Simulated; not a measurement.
Single-point calculation, with input and output: H2O

H2O (molecule in a box, 6 atoms in the cell), computed with DFT PBE+D3(BJ), scalar-relativistic, plane waves, PAW, no spin polarisation.

The structure derives from an entry of the Crystallography Open Database. It belongs to a series of runs on one base structure; here: the molecular layer at its places in the relaxed adsorbed structure. Figures and captions count atoms from 1; the log counts them from 0 in places.

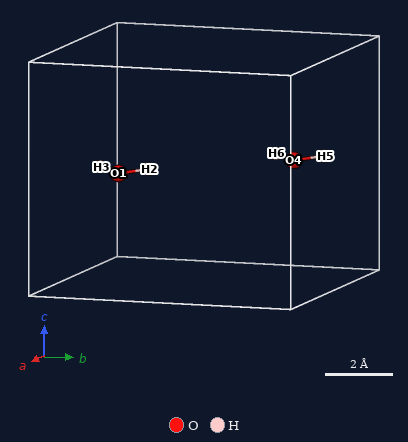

**Figure 1.** The structure (ball-and-stick view of the cell of the calculation, with the vacuum cut short, seen slightly off an axis; atoms are numbered from 1 in the order of the input). Near neighbours in the crystal (not all of them lie inside the picture): O has 2 H at 0.98 Å; H has 1 O at 0.98 Å.

**Summary**

| quantity | value |
| --- | --- |
| outcome | converged |
| electrons treated | 16 |
| free energy | −1198.5104 eV |
| Fermi energy | −4.358 eV |
| gap on the k-point mesh | 5.65 eV |
| largest force (length of the vector) | 0.378 eV/Å |
| hardware | 4 threads of Arm Neoverse V2, 24 GiB of memory available, shared host |
| wall time | 2.5 s (CPU time 9 s) |
| peak memory | 1.3 GiB |

**Input**
```yaml
crystal:
  lattice:
    - [8.289455288, 0.0, 0.0]
    - [0.0, 8.289455288, 0.0]
    - [0.0, 0.0, 25.0121300465]
  atoms:
    - { symbol: O, position: [0.7249059344, 0.2499893552, 0.6389425924] }
    - { symbol: H, position: [0.6527919086, 0.3426420287, 0.6422962419] }
    - { symbol: H, position: [0.6529765767, 0.1571296482, 0.6421693774] }
    - { symbol: O, position: [1.2253067755, 0.7498692416, 0.6389192678] }
    - { symbol: H, position: [1.1532196108, 0.8425115771, 0.6423441813] }
    - { symbol: H, position: [1.1534726516, 0.6569974511, 0.6422667603] }
basis:
  ecutwfc: 420
kpoints:
  mp_grid: { grid: [2, 2, 1] }
hamiltonian:
  xc: pbe
  dispersion: d3bj
scf:
  occupations: { method: gaussian, width: 0.05 }
output:
  forces: true
  eigenvalues: true
  write_density: true
  volumetric_format: npy
efield:
  axis: 3
  dipole_correction: true
  ramp_width: 0.04
```

Run as:
```bash
dft run input.yaml --threads 4 --pin off --max-ram 10240MiB --backend cpu --events-out ev --progress --plain --runs-dir out
```

**Log**
```
Engine: dft, aarch64-unknown-linux-gnu
Pseudopotentials: kind: paw
Pseudopotential: O, paw, valence charge 6, recommended cutoff 420 eV (normal), O.paw
Pseudopotential: H, paw, valence charge 1, recommended cutoff 420 eV (normal), H.paw
Functional definition: PBE
  parameter kappa = 0.804
  parameter beta = 0.06672455060314922
  exchange = pbe_x(kappa = kappa, mu = beta*pi^2/3)
  correlation = pbe_c(beta = beta)
Crystal: 6 atoms, lattice volume = 1718.710 Å³
Basis set: ecut = 420 eV, 33459 PW (Γ), exchange–correlation on 120×120×360 points (8 copies of the dense FFT grid, shifted against one another)
Bands: 14, of which v1, the nominal top of the filled ones, is band 8 counted from 1 (7 counted from 0)
Symmetry: 1 space group operations
Space group: P1 (ITA 1), of the structure as read, at distance tolerance 1.2e-4 Å
k-points: 4
Non-local potential: O, projectors of the file, l = 0: 2, l = 1: 2, l = 2: 1
Non-local potential: H, projectors of the file, l = 0: 2, l = 1: 1
PAW form: soft (Blöchl's): semilocal exchange-correlation on the pseudo side does not see the compensation charge
PAW one-centre angular grid: O, 110 points (default); XC on 64 Gauss nodes
PAW one-centre angular grid: H, 110 points (default); XC on 64 Gauss nodes
Initial density: superposition of atomic densities (neutral atoms: chi_scale 0, normalization atom), corrected by the library's trained network
Initial wavefunctions: pseudopotential atomic-orbital guess
Functional: x = pbe(κ = 0.804, μ = 0.2195149727645171), c = pbe(β = 0.06672455060314922)
SCF iter   1: F=—  HF=-1198.512707 eV  |F-HF|=—  |Δ(HF+E_count)|=         —  Δρ=5.74e-4  dr2=9.97e-3  ethr=1.77e-3  p=0.095 e·Å  D=9.98e-3 V/Å  ΔV_dip=-0.25 eV  dr2_dipole=8.66e-7  V_vac-E_F(+/−)=4.48/4.73 eV  ⟨swp⟩=7.2  Hψ=466  notcnv=0
efield: sawtooth ramp at fractional position 0.1206 (placed from the atoms, in the widest stretch of the axis that holds none; the zero of the levels goes with the place), width 0.0400; the density the first Hamiltonian is built on has a dipole p = 0.095 e·Å; the dipole correction subtracts the counter field D = 9.98e-3 V/Å, which shifts the + side's vacuum level by -0.25 eV against the − side's; the planar-averaged density in the ramp window peaks in size at 7.2e-7 e/Å³
preconditioner: auto → Resta (q_TF=auto, 1.251 Å⁻¹)  ε∞=1.1  [insulator: Δε(μ)=5.659 eV  Ē_g=9.925 eV  σ=0.050 eV  W_gap=1.00  n_scr=56 (ndim 8)  ℏωp=3.1 eV  f_vac=0.904  D(μ)=0.00/eV (n_scr^D=0)  ε∞_Penn≈1.1  vacuum switching on, ρ_ref=7.1e-3 e/Å³]
SCF iter   2: F=—  HF=-1198.510608 eV  |F-HF|=—  |Δ(HF+E_count)|=   2.10e-3  Δρ=3.96e-4  dr2=1.75e-3  ethr=6.23e-5  p=0.097 e·Å  D=1.02e-2 V/Å  ΔV_dip=-0.25 eV  dr2_dipole=1.38e-8  V_vac-E_F(+/−)=4.41/4.67 eV  ⟨swp⟩=2.0  Hψ=126  notcnv=0  defer=8
SCF iter   3: F=—  HF=-1198.510386 eV  |F-HF|=—  |Δ(HF+E_count)|=   2.22e-4  Δρ=8.77e-5  dr2=2.55e-4  ethr=1.09e-5  p=0.097 e·Å  D=1.02e-2 V/Å  ΔV_dip=-0.25 eV  dr2_dipole=3.14e-8  V_vac-E_F(+/−)=4.42/4.68 eV  ⟨swp⟩=2.0  Hψ=81  notcnv=0  defer=8
SCF iter   4: F=—  HF=-1198.510387 eV  |F-HF|=—  |Δ(HF+E_count)|=   9.86e-7  Δρ=3.23e-5  dr2=3.73e-5  ethr=1.59e-6  p=0.097 e·Å  D=1.02e-2 V/Å  ΔV_dip=-0.26 eV  dr2_dipole=6.28e-9  V_vac-E_F(+/−)=4.41/4.67 eV  ⟨swp⟩=3.0  Hψ=84  notcnv=0  defer=8
SCF iter   5: F=—  HF=-1198.510397 eV  |F-HF|=—  |Δ(HF+E_count)|=   9.99e-6  Δρ=6.69e-6  dr2=1.29e-6  ethr=2.33e-7  p=0.097 e·Å  D=1.02e-2 V/Å  ΔV_dip=-0.26 eV  dr2_dipole=3.04e-10  V_vac-E_F(+/−)=4.40/4.66 eV  ⟨swp⟩=3.0  Hψ=96  notcnv=0  defer=8
SCF iter   6: F=-1198.510412 eV  HF=-1198.510412 eV  |F-HF|=3.48e-7  |Δ(HF+E_count)|=   1.42e-5  Δρ=1.43e-6  dr2=2.36e-8  ethr=6.25e-10  p=0.097 e·Å  D=1.02e-2 V/Å  ΔV_dip=-0.26 eV  dr2_dipole=3.35e-12  V_vac-E_F(+/−)=4.40/4.66 eV  ⟨swp⟩=14.5  Hψ=459  notcnv=0
SCF 1 converged in 6 iterations: F = -1198.510412 eV  dr2 = 2.36e-8
  greatest PAW one-centre occupation: 0.868 electrons in one spin orbital (limit 2), on the O atom at site 3 (counted from 0), in its partial waves of l = 0
SCF converged after 6 iterations
Free energy (F): -1198.510412 eV
Harris-Foulkes:  -1198.510412 eV  (|F-HF|=3.48e-7)
Internal energy: -1198.510412 eV  (E = F + TS)
E sigma→0 (E₀):  -1198.510412 eV
Fermi energy:    -4.357954 eV
Dipole field:    D = 0.010239 V/Å  (p = 0.097253 e·Å, saw-weighted, corrected)
Work function:   Φ+ = 4.4021 eV   Φ− = 4.6582 eV
Levels:          The Fermi level and band energies are counted from a zero that moves with the ramp; work functions are not
--- Per-component energies (eV) ---
  E_band       = -218.569645
  E_kinetic    = 403.405395
  E_local      = -2923.586293  (includes V_loc(G=0)·N_el)
  E_nonlocal   = 103.082173
  E_hartree    = 1252.339197
  E_xc         = -180.943561
  E_vxc        = -231.084155  (∫ρ·V_xc dr)
  E_paw        = -319.105341  (= ΣΔE_a)
  E_vpaw       = -75.069465  (= ΣTr[D̂ρ^β])
  E_aug_tail   = -0.000059  (compensation charges beyond the density's cutoff)
  E_efield     = 0.000498  (sawtooth field / dipole correction)
  E_vefield    = 0.004545  (∫n·V_field dr)
  E_ewald      = 466.321098
  E_disp       = -0.023518  (pairwise vdW)
  E_smearing   = -0.000000  (= −TS)
  E_closure    = -0.000000  (closes the sum)
  Σ components = -1198.510412   (vs F -1198.510412, Δ=0.00e0)
--- Forces (eV/Å), atoms counted from 1 ---
  atom   1  O     -0.36967821    -0.00600148     0.08031362
  atom   2  H      0.18310743    -0.27025159    -0.04042164
  atom   3  H      0.18670791     0.27627744    -0.03991962
  atom   4  O     -0.36250849    -0.00238416     0.08098158
  atom   5  H      0.18102319    -0.26942911    -0.04069982
  atom   6  H      0.18151545     0.27181232    -0.04028157
  max |Σ_I F_I| component: 1.67e-4 eV/Å
--- Band table (eV) ---
  k-point 0: bands = ["-25.1734", "-25.1720", "-12.9592", "-12.9518", "-9.3368", "-9.3199", "-7.1882", "-7.1829", "-1.5330", "-0.0364", "0.0742", "0.2340", "0.7122", "0.7424"]
  k-point 1: bands = ["-25.1734", "-25.1720", "-12.9568", "-12.9545", "-9.3285", "-9.3283", "-7.1859", "-7.1853", "-0.9835", "-0.9831", "0.6062", "0.6065", "0.7697", "0.7699"]
  k-point 2: bands = ["-25.1734", "-25.1720", "-12.9567", "-12.9544", "-9.3288", "-9.3286", "-7.1859", "-7.1853", "-1.0018", "-0.9995", "0.6098", "0.6103", "0.7732", "0.7733"]
  k-point 3: bands = ["-25.1734", "-25.1720", "-12.9569", "-12.9546", "-9.3288", "-9.3286", "-7.1859", "-7.1853", "-0.7701", "-0.7693", "0.1366", "0.1379", "1.0975", "1.0977"]
```

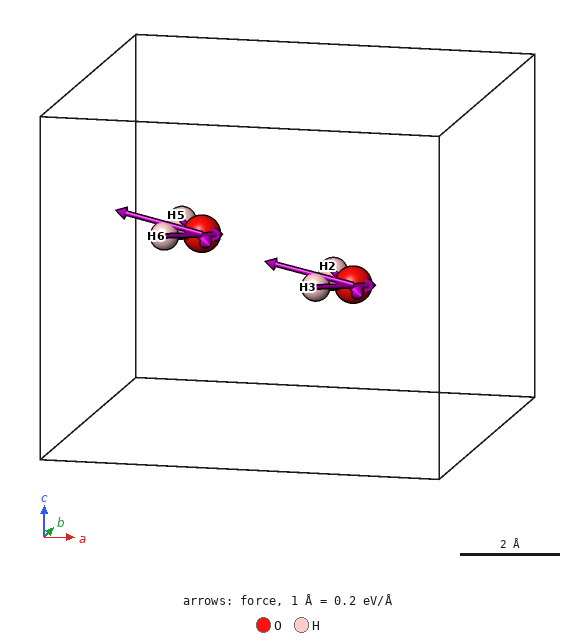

**Figure 2.** Forces on the atoms as pink arrows (ball-and-stick view of the cell of the calculation, with the vacuum cut short, seen slightly off an axis; atoms are numbered from 1 in the order of the input). The largest act on O1 (0.38 eV/Å); O4 (0.37 eV/Å); H3 (0.34 eV/Å); H2, H5, H6 (0.33 eV/Å). The geometry is not a stationary point of this energy.

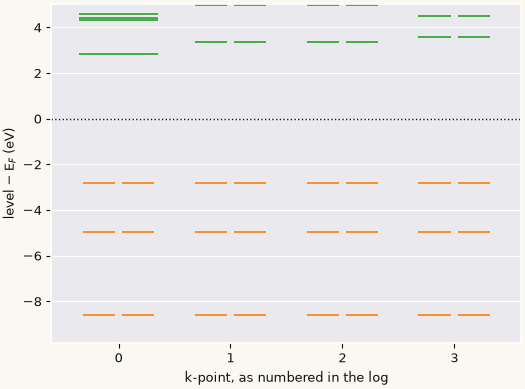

**Figure 3.** Kohn–Sham levels near the Fermi level (dotted) at the few k-points that the log prints; levels within 0.02 eV of each other stand side by side. Among these points the highest filled and lowest empty levels are 5.65 eV apart, which is the gap on the mesh.
